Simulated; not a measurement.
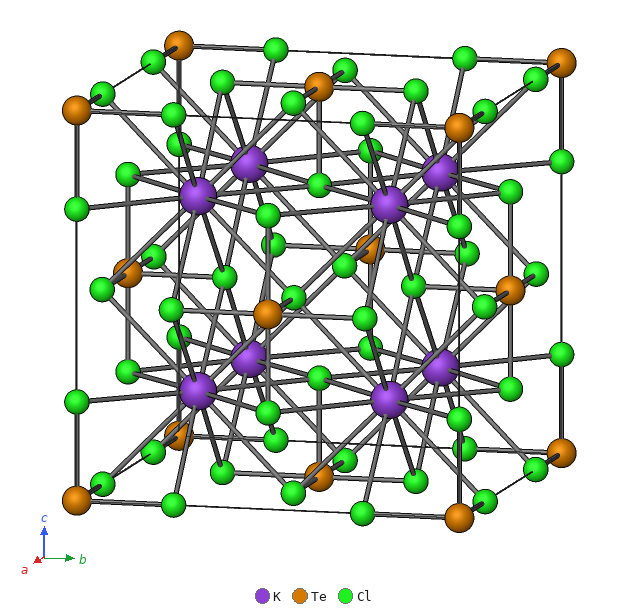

Structure drawing (ball-and-stick), viewed slightly off an axis. Atoms at the boundary of the conventional unit cell (the box) are drawn once for each face, edge or corner they touch.

K2TeCl6, space group Fm-3m (No. 225), a = 10.034 Å, b = 10.034 Å, c = 10.034 Å, α = 90.00°, β = 90.00°, γ = 90.00°. The cell started as a structure as deposited in the Crystallography Open Database. Earlier steps of the study, as a rule a relaxation of our own, may have changed the cell and positions, so they can lie some per cent off the listed ones. The program was used for an electronic-structure calculation on it.

This one geometry was computed with an electronic-structure code (DFT, plane waves, PAW) at five levels of theory: HSE06, PBE, PBE with spin-orbit coupling, r2SCAN and PBE0.

How does the band gap change with the level of theory?

PBE with spin-orbit coupling: a gap of 2.30 eV, indirect; PBE: a gap of 2.40 eV, indirect; r2SCAN: a gap of 2.61 eV, indirect; HSE06: a gap of 3.11 eV, indirect; PBE0: a gap of 3.80 eV, indirect.

Collect the results in a table.

| level | cutoff (eV) | k-mesh of the run's cell | gap (eV) | pressure (GPa) |
| --- | --- | --- | --- | --- |
| HSE06 | 420 | 4×4×4 | 3.11 | 0.8 |
| PBE | 420 | 4×4×4 | 2.40 | 1.8 |
| PBE with spin-orbit coupling | 420 | 4×4×4 | 2.30 | 1.9 |
| r2SCAN | 500 | 4×4×4 | 2.61 | 0.7 |
| PBE0 | 420 | 4×4×4 | 3.80 | 0.7 |

Gaps are taken on the k-mesh or band path of each run.

Timing: 5 timed runs behind this (inputs of 9 atoms) needed 6 to 71 s of wall time each (median 7 s), on 2 threads of AMD EPYC 7R13 (Zen 3), plus one NVIDIA H100 GPU for 3 of the runs. Of these: PBE band structure, 6.9 s on 2 threads; PBE0 single point, 71 s on one NVIDIA H100 GPU, with 2 threads. The times give a sense of scale, and aren't a controlled comparison. The hosts were shared with other jobs. The program was a development build.
